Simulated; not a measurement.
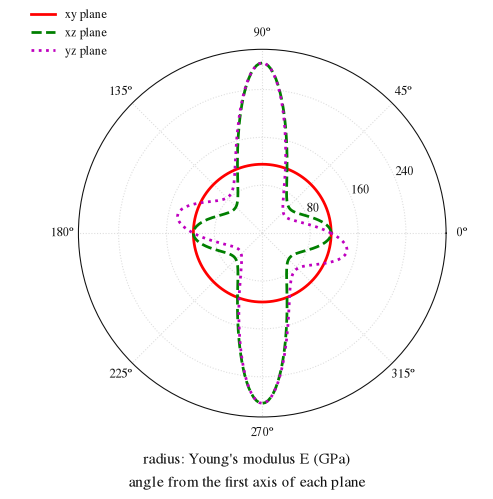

The plot gives the computed Young's modulus as a function of direction in the xy, xz and yz planes for LuF₃, space group P-3m1 (No. 164).

Structure:
```
CELL_PARAMETERS angstrom
3.92595 0.00000 0.00000
-1.96297 3.39997 0.00000
0.00000 0.00000 4.30918
ATOMIC_POSITIONS crystal
F 0.33333 0.66667 0.60474
F 0.66667 0.33333 0.39526
F 0.00000 0.00000 0.00000
Lu 0.00000 0.00000 0.50000
```

How it was computed, with an electronic-structure code: plane-wave density functional theory, PAW datasets, Gaussian smearing 0.05 eV: elastic constants from the stress of strained cells with relaxed atoms, Voigt order in the Cartesian frame of the cell vectors, engineering shear strains. Level: PBE, no spin polarisation.

PAW set soft_2; wave cutoff 420 eV; k mesh 10×10×8.

This calculation gives: bulk modulus 84.8 GPa, shear modulus 41.8 GPa, least Young's modulus over all directions 47.4 GPa and largest 284.4 GPa.

Now the level changes from PBE to r2SCAN, and the cell is that level's own (13.83 against 14.38 Å³/atom). The second calculation uses wave cutoff 500.0 eV and k mesh 8×8×6. How do these quantities change?

The bulk modulus rises from 84.8 to 95.2 GPa (+12 %), the shear modulus rises from 41.8 to 47.7 GPa (+14 %), the least Young's modulus over all directions rises from 47.4 to 53.1 GPa (+12 %) and the largest rises from 284.4 to 319.0 GPa (+12 %).

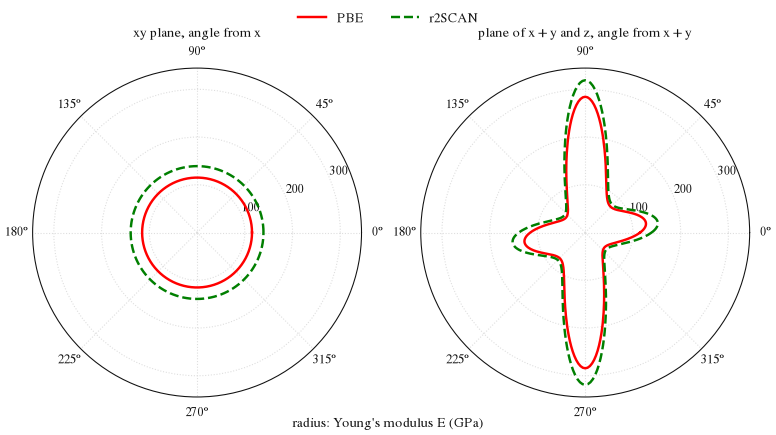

The two results together.

Wall time of the runs with 4 atoms in the input: r2SCAN elastic-constant run, 2.2 min on 2 threads of Intel Xeon 6975P-C (Granite Rapids); PBE elastic-constant run, 2.6 min on 2 threads of Intel Xeon Platinum 8488C (Sapphire Rapids). Launch command: `dft run input.yaml --threads 2 --pin off --max-ram 3072MiB --backend cpu --events-out ev --progress --plain --runs-dir out`. This isn't a like-for-like benchmark. The hosts were shared with other jobs. The program was a development build.
